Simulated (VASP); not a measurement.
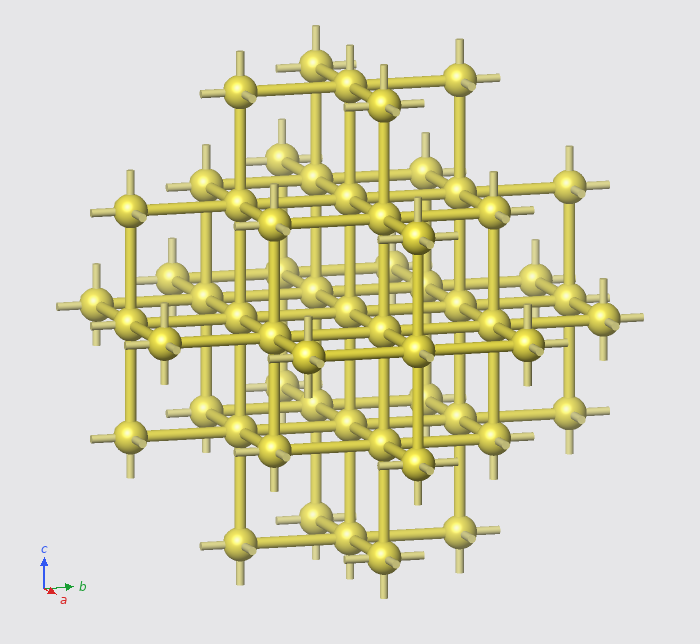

The picture shows a finite piece of the underlying net of a crystal structure, nodes on the atoms' positions. Nodes are coloured by topological kind. Edges to nodes outside the piece are drawn as stubs.

Describe the net.

Answer. A uninodal 6-connected, three-periodic net. It is the pcu net, known from NaCl, ReO3 and the B-X framework of perovskite.

Give point symbol and coordination sequence.

Answer. 4^12.6^3, sequence 6, 18, 38, 66, 102, 146.

Origin of the net. System InAs (space group Fm-3m, No. 225); source of the atomic positions: a cell listed in the Materials Project, as set up for an electronic-structure calculation. Bonds are taken as As–In below 3.2 Å; no other contact counts. Atoms with one bond or none are removed and atoms with two bonds are replaced by edges, until no such atom is left. In and As are 6-connected nodes.

The PBE single point behind this (2 atoms in its input) took 35 s of wall time on one MPI rank of Intel Xeon Platinum 8175M (Skylake/Cascade Lake). Launch command: `mpirun -np 1 vasp_std > vasp.out`. The host was shared with other jobs.
